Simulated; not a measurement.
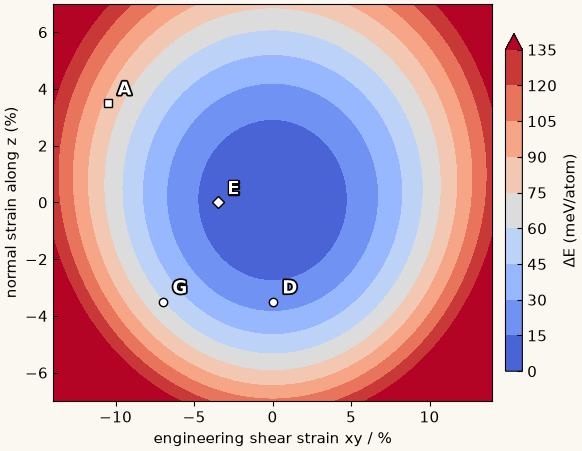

Ta2N (P-3m1, No. 164; 3 atoms in the cell). 
- The energy is mapped over two homogeneous strains (x along [1 0 0], y along [1 2 0], z along [0 0 1] of the conventional cell).
- Coordinates scanned: (1) engineering shear strain xy; (2) normal strain along z.
- Nothing is relaxed (fractional coordinates fixed).
- The grid has 9 × 9 points; 45 points were computed and 36 follow by symmetry.
- Points are written as (first, second).
- Energies: meV/atom, counted from the lowest grid point.
- Method: DFT PBEsol, scalar-relativistic, plane waves, PAW. Settings: cutoff 520 eV, k-mesh 15×15×8 in the order of the run's cell vectors, gaussian smearing 0.15 eV, no spin polarisation.

Drawn: filled contours, one colour for all values above the top of the scale, lettered points. Between grid points the surface is interpolated.

> Rank the lettered points by energy, lowest first.

E (8 meV/atom), D (25 meV/atom), G (60 meV/atom), A (86 meV/atom).

> What kind of point is each of A, D, G: minimum, saddle, maximum or slope?

A: on a slope; D: on a slope; G: on a slope. (In these two coordinates alone; a stationary point may lie a little off the grid point.)

PAW datasets: the set soft_1.

The run behind this (3 atoms in its input) took 8.5 min on 2 threads of Intel Xeon 6975P-C (Granite Rapids). Command: `dft run input.yaml --threads 2 --pin off --max-ram 4096MiB --backend cpu --events-out ev --progress --plain --runs-dir out`. The host was shared with other jobs. The program was a development build.
